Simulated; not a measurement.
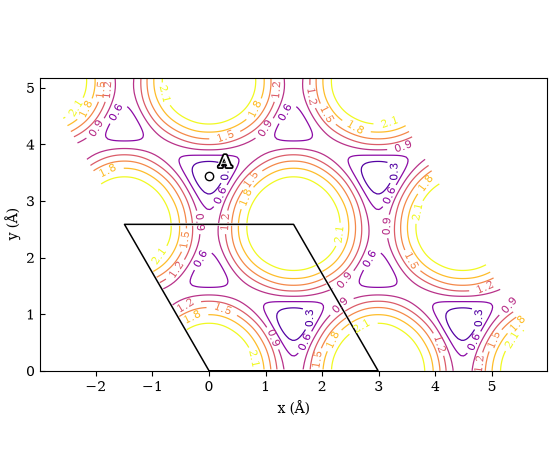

O on a Ta(111) slab cut from the Fm-3m phase, its upper half relaxed before the scan (12 atoms of substrate and one adsorbate in a 2 × 2 cell). O is moved over the surface cell; relaxed at each place: the height of the adsorbate's atoms; substrate rigid; the origin of the map has the adsorbate above Ta9. Places are given modulo a cell vector. The map is drawn in real space over the plane of the surface. The scan uses a 6 × 6 grid; 10 points were computed and 26 follow by symmetry. Places are given in fractions of the 1 × 1 surface cell. All energies are given in eV relative to the lowest grid point. Level of theory: DFT PBE, scalar-relativistic, plane waves, PAW. Settings: cutoff 420 eV, k-mesh 6×6×1, gaussian smearing 0.1 eV, no spin polarisation.

The picture shows contour lines labelled in eV (none above 2.1), the outline of one cell of the 2 × 2 shown, the point A. Between grid points the surface is interpolated.

What is the easiest way out of the well at A, and how high is the barrier?

The easiest path leads from the well at a threefold hollow over a third-layer Ta atom, (4/6, 2/6) of the cell vectors to the well at a threefold hollow over a second-layer Ta atom, (2/6, 4/6) of the cell vectors, about 0.38 eV higher. Its highest point lies about 0.74 eV above the bottom of the first well on the interpolated surface, at about (0.47, 0.95) of the cell vectors. Seen from the upper well the barrier is about 0.36 eV. This is the barrier on the constrained surface; relaxing the other coordinates would change it.

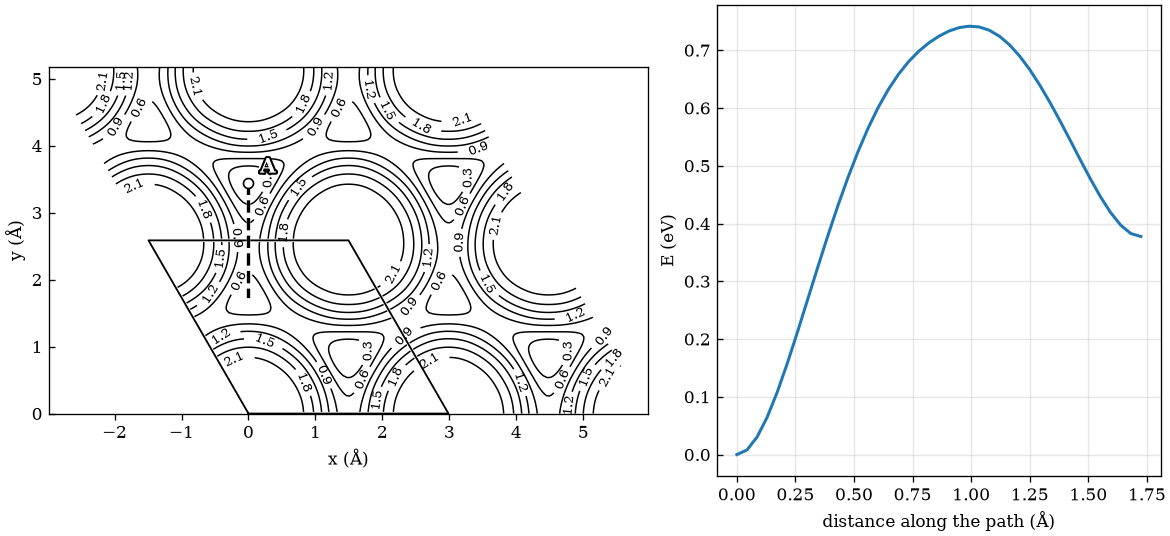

In the figure: contour lines labelled in eV (none above 2.1), a line along the lowest path, the outline of one cell of the 2 × 2 shown, the energy along the path at the right. Between grid points the surface is interpolated.

PAW datasets: the set soft_1.

A run of the calculation behind this (13 atoms in its input) took 6.1 min (wall time) on 4 threads of Intel Xeon 6975P-C (Granite Rapids). Launch command: `dft run input.yaml --threads 4 --pin off --max-ram 12288MiB --backend cpu --events-out ev --progress --plain --runs-dir out`. The host was shared, so the time is rough. The program was a development build.
